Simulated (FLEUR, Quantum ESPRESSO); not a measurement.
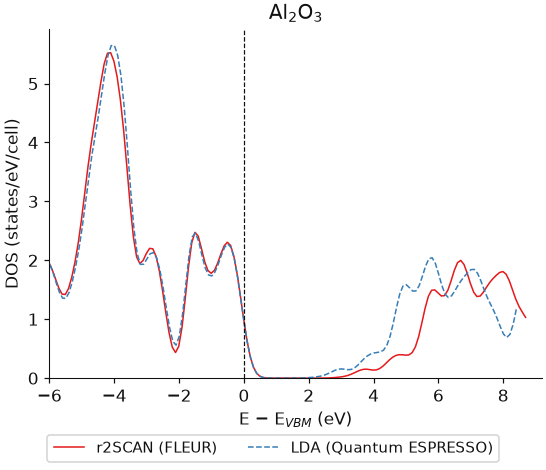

Total densities of states of Al₂O₃, space group P-3m1 (No. 164), 5 atoms in the cell (a = 3.017 Å, c = 7.575 Å (hexagonal axes)), by two methods on the same cell. The DOS curves are built from the levels of the k mesh with Gaussians 0.55 eV wide, which also blur the band edges; ripples of that width can come from the mesh. Each is counted from its own valence-band top.

> What changes from one method to the other?

r2SCAN (FLEUR) gives a gap of 2.98 eV and LDA (Quantum ESPRESSO) gives a gap of 2.21 eV.

Settings. r2SCAN (FLEUR): all-electron, no spin polarisation, no spin-orbit coupling, 10×10×4 k mesh, Fermi-Dirac smearing of 0.05 eV (FLEUR MaX-R8.1 (later development tree)). LDA (Quantum ESPRESSO): GBRV 1.5 LDA, no spin polarisation, no spin-orbit coupling, 10×10×4 k mesh, 612 eV cutoff, Fermi-Dirac smearing of 0.05 eV (Quantum ESPRESSO).

Gaps are the smallest over all k points computed. The two runs differ in program as well. LDA, GGA and most meta-GGA functionals understate gaps. The usual form of Al2O3 is corundum. r2SCAN (FLEUR): the meta-GGA is that of a development version, with a GGA for the radial functions and cores and without core tails.

Wall times with 5 atoms in the input: LDA band structure in Quantum ESPRESSO, 32 s on 2 MPI ranks of Intel Xeon Platinum 8259CL (Skylake/Cascade Lake). The hosts were shared with other jobs. Quantum ESPRESSO was version 7.5.
